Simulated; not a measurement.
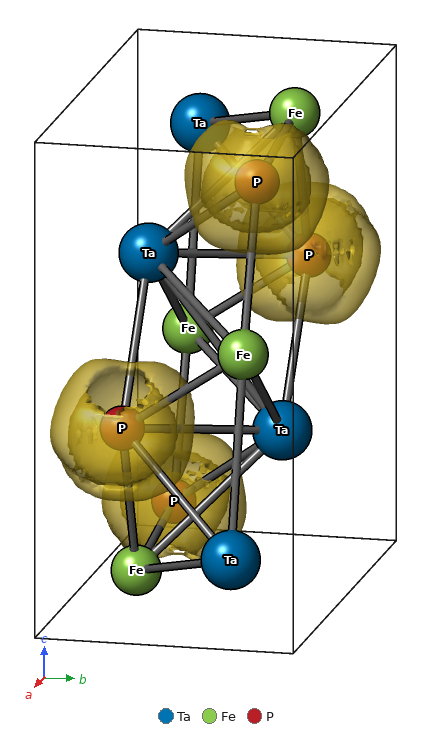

The picture shows: TaFeP. Isosurface of the ELF at 0.7 (yellow), seen slightly off an axis. Only the valence region is drawn (cores and ρ < 0.01 e/Å³ removed). Sticks mark near contacts.

Space group Pnma; a cell that goes back to a database of computed crystals (as listed there, or changed since), not necessarily the ambient phase; computed without spin polarisation.

Theory: DFT PBE, scalar-relativistic, plane waves, PAW.

In a PAW calculation such maps are meaningful between the atoms, not at the nuclei.

Question: Identify the bonds, lone pairs and shells in this picture.

Answer: The ELF exceeds this value in four regions wrapped around P (the valence shell of each), counted in one cell of 12 atoms. Any copies at cell faces, edges or corners count once. Along the contacts the grid gives the following. Fe–P (2.25 Å): the ELF peaks at about 0.75 in the valence shell of P, 0.8 Å from its nucleus, and is about 0.40 at the midpoint. Ta–P (2.58 Å): the ELF peaks at about 0.75 in the valence shell of P, 0.8 Å from its nucleus, and is about 0.30 at the midpoint.

Cost: the PBE single point behind this (12 atoms in its input) took 3.1 min of wall time on 2 threads of Arm Neoverse V2. Launch command: `dft run input.yaml --threads 2 --pin off --max-ram 5120MiB --backend cpu --events-out ev --progress --plain --runs-dir out`. The host was shared with other jobs. The program was a development build.
